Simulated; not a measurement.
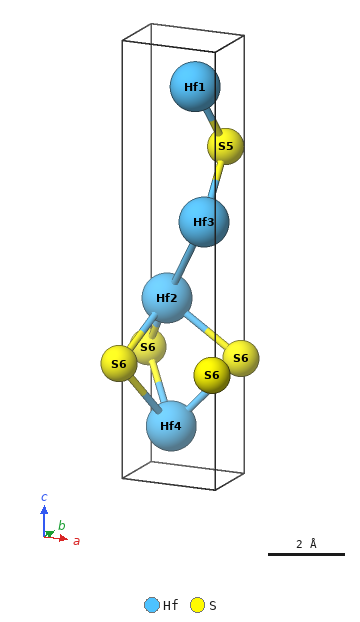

Fig. 1: The structure as given in the input (ball-and-stick view of the cell of the calculation, seen slightly off an axis; atoms are numbered from 1 in the order of the input). An atom can appear more than once, as a periodic image.

**Hf2S: a failed or faulty run and its cure**

System: Hf2S (P1, 6 atoms in the cell).
Method of run A: DFT PBEsol, scalar-relativistic, plane waves, PAW, no spin polarisation.

The structure derives from a Materials Project entry. The run did not end well. Text and figures count atoms from 1; the logs count them from 0 in places.

## The input, run A
```yaml
crystal:
  lattice:
    - [3.3742737662, 0.0, 0.0]
    - [-1.6871368831, 2.9222068008, 0.0]
    - [0.0, 0.0, 11.71740703]
  atoms:
    - { symbol: Hf, position: [0.6778988706, 0.3414937414, 0.8998521734] }
    - { symbol: Hf, position: [0.275108346, 0.6651409164, 0.3939319152] }
    - { symbol: Hf, position: [0.7586061123, 0.389519775, 0.5909444488] }
    - { symbol: Hf, position: [0.3187982843, 0.671156299, 0.1024850446] }
    - { symbol: S, position: [-0.1487416896, -0.1593158223, 0.7488287696] }
    - { symbol: S, position: [-0.0162067437, -0.0583366406, 0.2641724761] }
basis:
  ecutwfc: 420
kpoints:
  mp_grid: { grid: [6, 6, 2] }
hamiltonian:
  xc: pbesol
scf:
  occupations: { method: gaussian, width: 0.1 }
output:
  forces: true
  stress: true
  eigenvalues: true
relax:
  adjacent_minimum: "off"
  f_tol: 0.005
  max_steps: 3
  cell: { stress_tol: 0.05 }
```

Launched with:
```bash
dft run input.yaml --threads 1 --pin off --max-ram 2560MiB --backend cpu --events-out ev --progress --plain --runs-dir out
```

Hardware: 1 thread of Arm Neoverse V2, 24 GiB of memory available, shared host.

## Output, shortened to warnings, some set-up lines, iterations and results (run A)
```
Error: variable-cell relaxation did not converge after 3 steps: max|allowed force component| = 6.04e-1 eV/Å (threshold 5.0e-3), largest principal stress residual = 2.71e0 GPa on the free part of the cell (threshold 5.0e-2). Raise `relax.max_steps` over both its present limit and 3, loosen the thresholds, or start from a cell closer to the target (`relax.cell.p_target` or …
Basis set: ecut = 420 eV, 2271 PW (Γ), exchange–correlation on 48×48×160 points (8 copies of the dense FFT grid, shifted against one another)
Symmetry: 1 space group operations
k-points: 40 of 72 (time reversal used)
Initial density: superposition of atomic densities (neutral atoms: chi_scale 0, normalization atom), corrected by the library's trained network
[...]
SCF iter   1: F=—  HF=-64166.450624 eV  |F-HF|=—  |Δ(HF+E_count)|=         —  Δρ=6.16e-3  dr2=7.19e-2  ethr=1.77e-3  ⟨swp⟩=5.2  Hψ=9159  notcnv=0  defer=11
SCF iter   2: F=—  HF=-64166.444056 eV  |F-HF|=—  |Δ(HF+E_count)|=   6.57e-3  Δρ=3.72e-3  dr2=2.51e-2  ethr=6.20e-5  ⟨swp⟩=1.1  Hψ=3247  notcnv=0  defer=15
SCF iter   3: F=—  HF=-64166.441212 eV  |F-HF|=—  |Δ(HF+E_count)|=   2.84e-3  Δρ=8.95e-4  dr2=2.63e-3  ethr=2.16e-5  ⟨swp⟩=2.1  Hψ=4083  notcnv=0  defer=15
SCF iter   4: F=—  HF=-64166.440367 eV  |F-HF|=—  |Δ(HF+E_count)|=   8.44e-4  Δρ=5.57e-4  dr2=8.48e-4  ethr=2.26e-6  ⟨swp⟩=2.0  Hψ=4760  notcnv=0  defer=15
SCF iter   5: F=—  HF=-64166.440159 eV  |F-HF|=—  |Δ(HF+E_count)|=   2.08e-4  Δρ=1.95e-4  dr2=1.19e-4  ethr=7.31e-7  ⟨swp⟩=2.0  Hψ=4203  notcnv=0  defer=15
[... 30 lines ...]
SCF iter  13: F=—  HF=-64168.484284 eV  |F-HF|=—  |Δ(HF+E_count)|=   1.72e-9  Δρ=6.66e-7  dr2=9.72e-10  ethr=1.79e-12  ⟨swp⟩=2.0  Hψ=4887  notcnv=0  defer=3
SCF iter  14: F=—  HF=-64168.484284 eV  |F-HF|=—  |Δ(HF+E_count)|=  1.67e-10  Δρ=2.59e-7  dr2=1.34e-10  ethr=1.00e-12  ⟨swp⟩=2.6  Hψ=4936  notcnv=0  defer=3
SCF iter  15: F=-64168.484284 eV  HF=-64168.484284 eV  |F-HF|=7.28e-12  |Δ(HF+E_count)|=  2.18e-11  Δρ=7.59e-8  dr2=2.51e-11  ethr=1.00e-12  ⟨swp⟩=5.1  Hψ=10391  notcnv=0
SCF 3 converged in 15 iterations: F = -64168.484284 eV  dr2 = 2.51e-11
relax step   3: F+E_penalty+E_count = -64168.48428433 eV  Δ(F+E_penalty+E_count) = -4.657e-1 eV  max|allowed force component| = 6.040e-1 eV/Å  Δτ_max = 0.1948 Å  P = +1.140 …
Step failed. What follows is not a result of the run: it is the report of the last solve that finished, which converged after 15 SCF iterations.
Free energy (F): -64168.484284 eV
Harris-Foulkes:  -64168.484284 eV  (|F-HF|=7.28e-12)
Internal energy: -64168.472660 eV  (E = F + TS)
E sigma→0 (E₀):  -64168.478472 eV
Entropy (-TS):   -0.011625 eV (-1.937 meV/atom)
Fermi energy:    18.829095 eV
--- Per-component energies (eV) ---
  E_band       = 135.873689
  E_kinetic    = 1917.990897
  E_local      = -21907.472556  (includes V_loc(G=0)·N_el)
  E_nonlocal   = -4898.101931
  E_hartree    = 10299.422533
  E_xc         = -1387.491924
  E_vxc        = -1244.633765  (∫ρ·V_xc dr)
  E_paw        = -28396.954675  (= ΣΔE_a)
  E_vpaw       = 5669.246012  (= ΣTr[D̂ρ^β])
  E_aug_tail   = -0.000001  (compensation charges beyond the density's cutoff)
  E_ewald      = -19800.993268
  E_core_change = 5.128265  (= ΣΔE_core)
  E_smearing   = -0.011625  (= −TS)
  E_closure    = 0.000000  (closes the sum)
  Σ components = -64168.484284   (vs F -64168.484284, Δ=0.00e0)
--- Forces (eV/Å), atoms counted from 1 ---
  atom   1  Hf    -0.13788630    -0.03272074     0.16985623
  atom   2  Hf     0.15061184    -0.25962839     0.22398138
  atom   3  Hf    -0.41625013    -0.14708891     0.12477970
  atom   4  Hf    -0.12355176    -0.03523622    -0.22717959
  atom   5  S      0.60398900     0.38314637    -0.23627014
  atom   6  S     -0.07691259     0.09152750    -0.05516760
  max |Σ_I F_I| component: 3.94e-7 eV/Å
--- Stress (GPa, compression-positive) ---
        0.740766      -0.910024       1.491573
       -0.910024       1.754992       0.119974
        1.491573       0.119974       0.794581
  P = ⅓ Tr σ = 1.0968 GPa (10.968 kbar)
End of that report.
Error: variable-cell relaxation did not converge after 3 steps: max|allowed force component| = 6.04e-1 eV/Å (threshold 5.0e-3), largest principal stress residual = 2.71e0 GPa on the free part of the cell (threshold 5.0e-2). Raise `relax.max_steps` over both its present limit and 3, loosen the …
```

**What should be changed in this input?**

The run did not converge: “variable-cell relaxation did not converge after 3 steps: max|allowed force component| = 6.04e-1 eV/Å (threshold 5.0e-3), largest principal stress residual = 2.71e0 GPa on the free part of the cell (threshold 5.0e-2). Raise `relax.max_steps` over both its present limit and 3, loosen the thresholds, or start from a cell closer to the target (`relax.cell.p_target` or `relax.cell.sigma_target`) …” Its last values aren't those of a finished run.

A run of the same system that converges differs from this input as follows (lines with − go, lines with + come):
```diff
-  max_steps: 3
+  max_steps: 100
```

## Output, shortened to warnings, some set-up lines, iterations and results (run B)
```
Basis set: ecut = 420 eV, 2271 PW (Γ), exchange–correlation on 48×48×160 points (8 copies of the dense FFT grid, shifted against one another)
Symmetry: 1 space group operations
k-points: 40 of 72 (time reversal used)
Initial density: superposition of atomic densities (neutral atoms: chi_scale 0, normalization atom), corrected by the library's trained network
[...]
SCF iter   1: F=—  HF=-64166.450624 eV  |F-HF|=—  |Δ(HF+E_count)|=         —  Δρ=6.16e-3  dr2=7.19e-2  ethr=1.77e-3  ⟨swp⟩=5.2  Hψ=9159  notcnv=0  defer=11
SCF iter   2: F=—  HF=-64166.444056 eV  |F-HF|=—  |Δ(HF+E_count)|=   6.57e-3  Δρ=3.72e-3  dr2=2.51e-2  ethr=6.20e-5  ⟨swp⟩=1.1  Hψ=3247  notcnv=0  defer=15
SCF iter   3: F=—  HF=-64166.441212 eV  |F-HF|=—  |Δ(HF+E_count)|=   2.84e-3  Δρ=8.95e-4  dr2=2.63e-3  ethr=2.16e-5  ⟨swp⟩=2.1  Hψ=4083  notcnv=0  defer=15
SCF iter   4: F=—  HF=-64166.440367 eV  |F-HF|=—  |Δ(HF+E_count)|=   8.44e-4  Δρ=5.57e-4  dr2=8.48e-4  ethr=2.26e-6  ⟨swp⟩=2.0  Hψ=4760  notcnv=0  defer=15
SCF iter   5: F=—  HF=-64166.440159 eV  |F-HF|=—  |Δ(HF+E_count)|=   2.08e-4  Δρ=1.95e-4  dr2=1.19e-4  ethr=7.31e-7  ⟨swp⟩=2.0  Hψ=4203  notcnv=0  defer=15
[... 53 lines ...]
SCF iter   5: F=—  HF=-64168.558921 eV  |F-HF|=—  |Δ(HF+E_count)|=  2.76e-10  Δρ=4.19e-7  dr2=7.51e-10  ethr=3.20e-12  ⟨swp⟩=2.0  Hψ=5122  notcnv=0
SCF iter   6: F=—  HF=-64168.558921 eV  |F-HF|=—  |Δ(HF+E_count)|=  1.02e-10  Δρ=1.93e-7  dr2=1.08e-10  ethr=1.00e-12  ⟨swp⟩=2.0  Hψ=4402  notcnv=0
SCF iter   7: F=-64168.558921 eV  HF=-64168.558921 eV  |F-HF|=8.73e-11  |Δ(HF+E_count)|=  4.37e-11  Δρ=1.27e-7  dr2=5.06e-11  ethr=1.00e-12  ⟨swp⟩=5.0  Hψ=11011  notcnv=0
SCF 6 converged in 7 iterations: F = -64168.558921 eV  dr2 = 5.06e-11
relax step   6: F+E_penalty+E_count = -64168.55892107 eV  Δ(F+E_penalty+E_count) = +6.039e-4 eV  max|allowed force component| = 1.171e-3 eV/Å  Δτ_max = 0.0000 Å  P = +0.005 …
basis re-selected at this cell: Δ(F+E_penalty+E_count) = +6.039e-4 eV, ΔP = -0.004 GPa vs the last step (what re-selecting the basis moved, of the pressure what is left beyond the Pulay correction that the steps carried, after the strain that the cell walked since its last selection, with what the …
SCF converged after 7 iterations
Free energy (F): -64168.558921 eV
Harris-Foulkes:  -64168.558921 eV  (|F-HF|=8.73e-11)
Internal energy: -64168.547823 eV  (E = F + TS)
E sigma→0 (E₀):  -64168.553372 eV
Entropy (-TS):   -0.011098 eV (-1.850 meV/atom)
Fermi energy:    18.691759 eV
--- Per-component energies (eV) ---
  E_band       = 118.907569
  E_kinetic    = 1916.358683
  E_local      = -21983.881044  (includes V_loc(G=0)·N_el)
  E_nonlocal   = -4898.430765
  E_hartree    = 10329.262792
  E_xc         = -1386.902130
  E_vxc        = -1243.862665  (∫ρ·V_xc dr)
  E_paw        = -28396.503333  (= ΣΔE_a)
  E_vpaw       = 5670.198061  (= ΣTr[D̂ρ^β])
  E_aug_tail   = -0.000002  (compensation charges beyond the density's cutoff)
  E_ewald      = -19753.580290
  E_core_change = 5.128265  (= ΣΔE_core)
  E_smearing   = -0.011098  (= −TS)
  E_closure    = 0.000000  (closes the sum)
  Σ components = -64168.558921   (vs F -64168.558921, Δ=0.00e0)
--- Forces (eV/Å), atoms counted from 1 ---
  atom   1  Hf     0.00023653     0.00000117    -0.00037005
  atom   2  Hf     0.00021235    -0.00025237    -0.00105666
  atom   3  Hf     0.00024843    -0.00018280     0.00095509
  atom   4  Hf    -0.00019145    -0.00026424     0.00117017
  atom   5  S      0.00004546     0.00078817    -0.00033998
  atom   6  S     -0.00055133    -0.00008987    -0.00036214
  max |Σ_I F_I| component: 3.57e-6 eV/Å
--- Stress (GPa, compression-positive) ---
        0.009306       0.010974       0.003078
        0.010974      -0.008278      -0.000108
        0.003078      -0.000108       0.013472
  P = ⅓ Tr σ = 0.0048 GPa (0.048 kbar)
--- Relaxed structure (5 steps of the walk, 5 accepted, 1 SCFs on fresh bases) ---
  F+E_penalty+E_count = -64168.55892107 eV   max|allowed force component| = 1.171e-3 eV/Å   (the final SCF, on the basis selected at the relaxed cell)
  cell:  # Å, volume = 113.1050 Å³
    - [3.3508169096204643, -0.0004563783837503535, -4.540879675338156e-5]
    - [-1.675803690084291, 2.902797802406531, 2.5278298236357127e-5]
[...]
```

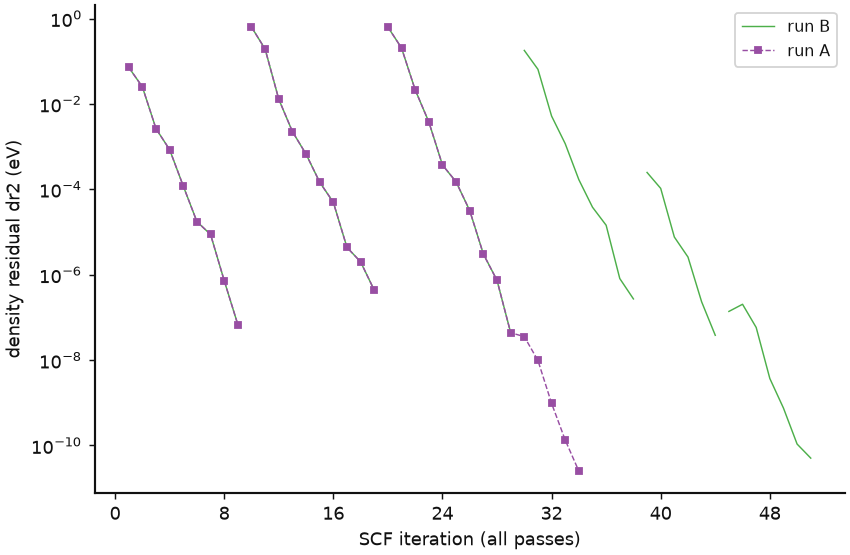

Fig. 2: Convergence of the two runs: density residual dr2 against the SCF iteration. A break in a curve parts two SCF passes. Run B takes 51 iterations in all, and run A stops after 34.

## The two runs side by side

```csv
quantity,run A,run B
outcome,not converged,converged
free energy per atom (eV),–,−10694.7598
gap on the mesh (eV),–,0.00
pressure (GPa),–,0.00
volume per atom (Å³),–,18.85
largest force (eV/Å),–,0.001
SCF iterations,–,51
irreducible k-points,–,40
wall time (shared host),2.1 min,3.5 min
```

Notes on run B: Spin–orbit coupling is left out, which matters for Hf.
